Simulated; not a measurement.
System: rocksalt CaS, space group Fm-3m, 2 atoms in the primitive cell, in a cell relaxed beforehand; cubic a = 5.564 Å. Here the cell is stretched along z by ±0.5 %, with x and y held, and the atoms are carried along without relaxing. Method: LDA, all-electron LAPW, no spin polarisation, no spin-orbit coupling, 6×6×6 k mesh, fixed occupations.

Unstrained, the conduction levels that are followed lie 1.97 eV (X) and 5.15 eV (L) above the valence top at Γ.

**How will the band edges respond?**

For each 1 % of strain: +32 meV at X [001], +26 meV at X [100]/[010] and −19 meV at L. For the X valleys E[001] − E[100] = Ξu (εzz − εxx), and the splitting is +6 meV for 1 %, so Ξu = 0.6 eV. The threefold valence top splits at 14 meV for each 1 % of strain; under tension the single level lies below the pair. With E(single) − E(pair) = 3b (εzz − εxx), b = −0.45 eV.

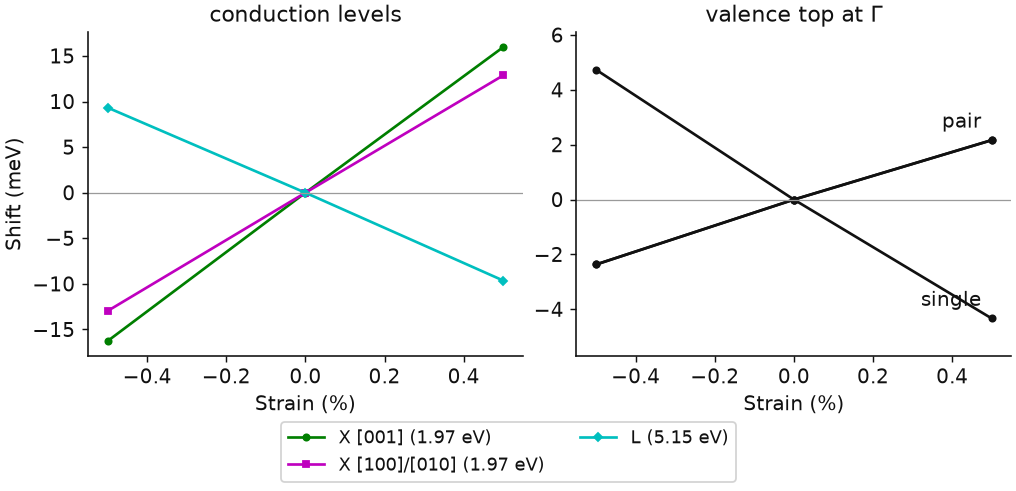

Shifts of the lowest conduction level at the points named, against the centre of the valence top at Γ (unstrained energies in the legend), and the splitting of that top about its centre. Directions are on the cubic axes. The lowest empty level at Γ is degenerate or close to the next one, and isn't followed.

LDA, GGA and most meta-GGA functionals understate gaps. Spin-orbit coupling, left out here, splits this threefold top even without strain.

Timing: 3 timed runs behind this (inputs of 2 atoms) took 3.7 to 6.8 s of wall time each, on one thread of Arm Neoverse V1. Launch command: `dft run input.yaml --threads 1 --pin off --max-ram 3072MiB --backend cpu --events-out ev --progress --plain --runs-dir out`. The hosts were shared with other jobs. The program was a development build.
